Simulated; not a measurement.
System: K2NiO2, space group I4/mmm, 10 atoms in the cell, a database entry, rescaled.

```cif
data_structure
_symmetry_space_group_name_H-M 'P 1'
_symmetry_Int_Tables_number 1
_cell_length_a 12.8374
_cell_length_b 5.5897
_cell_length_c 7.0008
_cell_angle_alpha 90.000
_cell_angle_beta 156.471
_cell_angle_gamma 90.000
_cell_volume 200.55
loop_
_atom_site_label
_atom_site_type_symbol
_atom_site_fract_x
_atom_site_fract_y
_atom_site_fract_z
_atom_site_occupancy
K1 K 0.15740 0.50000 0.00000 1
K2 K 0.65740 0.00000 0.00000 1
K3 K 0.34260 0.00000 0.00000 1
K4 K 0.84260 0.50000 0.00000 1
Ni1 Ni 0.00000 0.00000 0.00000 1
Ni2 Ni 0.50000 0.50000 0.00000 1
O1 O 0.36860 0.50000 0.00000 1
O2 O 0.86860 0.00000 0.00000 1
O3 O 0.13140 0.00000 0.00000 1
O4 O 0.63140 0.50000 0.00000 1
```

Method: DFT with r2SCAN, PAW plane waves, spin-polarised, 4×3×8 k mesh, 500 eV cutoff, Fermi-Dirac smearing of 0.08 eV.

What Bader charges does it give?

The Bader charges are K +0.83 e, Ni +0.70 e and O −1.18 e. Summed over the cell, K gives up most (3.3 e) and O takes most (4.7 e). Ni has the largest basins, 21.9 Å³ on average, and O the smallest, 18.6 Å³.

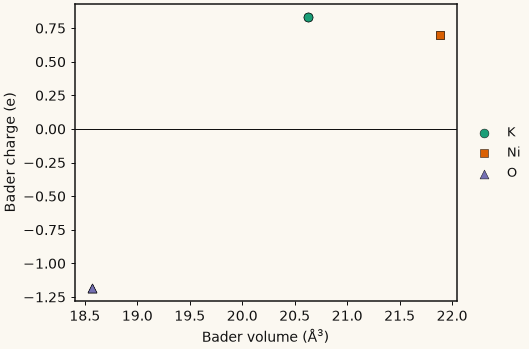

Bader charges of the atoms (positive: electrons lost), against the volumes of their basins.

Cost: the run behind this (10 atoms in its input) needed 3.8 min (wall time) on 2 threads (processor not recorded). The program was a development build.
